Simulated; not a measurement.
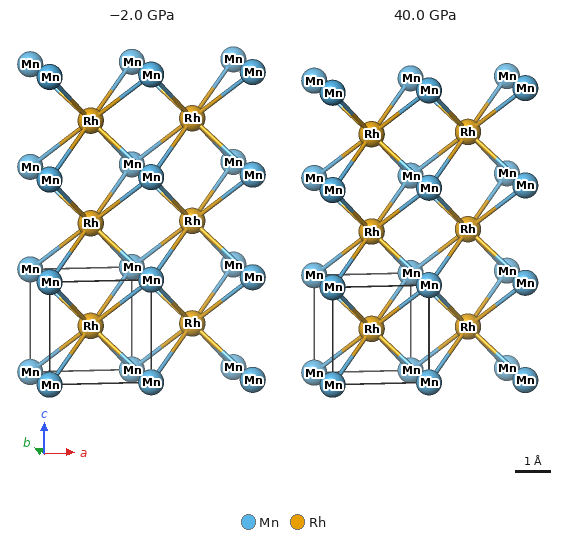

A crystal of MnRh (set up in Pm-3m), relaxed (cell and atoms) at several target pressures. The picture shows the first and the last member. The picture is a ball-and-stick view of the cell of the calculation, repeated 2 × 1 × 3 with one cell outlined, seen slightly off an axis.

Computed with an electronic-structure code: DFT r2SCAN, scalar-relativistic, plane waves, PAW. Settings: plane-wave cutoff 500 eV; k-point mesh 14 × 14 × 14; occupations gaussian; smearing width 0.1 eV; collinear spin; cell and atoms relaxed; force threshold 0.008 eV/Å.

```json
{"pressure (GPa)": "−2.0", "volume (Å³/atom)": "13.981", "a (Å)": "3.035"}
{"pressure (GPa)": "0.0", "volume (Å³/atom)": "13.823", "a (Å)": "3.024"}
{"pressure (GPa)": "2.0", "volume (Å³/atom)": "13.676", "a (Å)": "3.013"}
{"pressure (GPa)": "5.0", "volume (Å³/atom)": "?", "a (Å)": "?"}
{"pressure (GPa)": "10.0", "volume (Å³/atom)": "13.178", "a (Å)": "2.976"}
{"pressure (GPa)": "20.0", "volume (Å³/atom)": "12.683", "a (Å)": "2.938"}
{"pressure (GPa)": "40.0", "volume (Å³/atom)": "11.940", "a (Å)": "2.880"}
```

Fill in the missing row.

Murnaghan's form V = V₀(1 + B′P/B₀)^(−1/B′), with V₀ = 13.823 Å³ from the row at zero pressure, fits the other rows with B₀ = 185 GPa and B′ = 5.01 (largest miss 0.004 Å³). At 5.0 GPa it gives 13.823 × (1 + 5.01 × 5.0/185)^(−1/5.01) = 13.477 Å³ per atom. The calculation gives 13.478 Å³/atom (a = 2.998 Å). The estimate is 0.001 Å³/atom too low. From the first member to the last: Mn–Rh 2.629 → 2.494 Å.

The whole series:

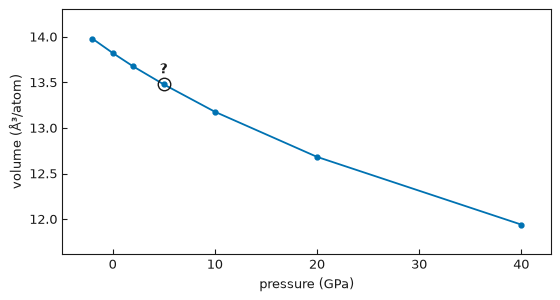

The cells carry a magnetic moment (4.2 to 4.0 μB per cell, summed over the sites, first to last member); only the order that this cell allows was tried.

Whether another phase lies lower wasn't checked.

Run times: 7 of the runs behind this (inputs of 2 atoms) took 93 s to 2.4 min of wall time each (median 1.9 min), on one thread of Arm Neoverse V1. Among them: r2SCAN cell relaxation, 2.4 min. Launch command: `dft run input.yaml --threads 1 --pin off --max-ram 2560MiB --backend cpu --events-out ev --progress --plain --runs-dir out`. The hosts were shared, so the times are rough. The program was a development build.
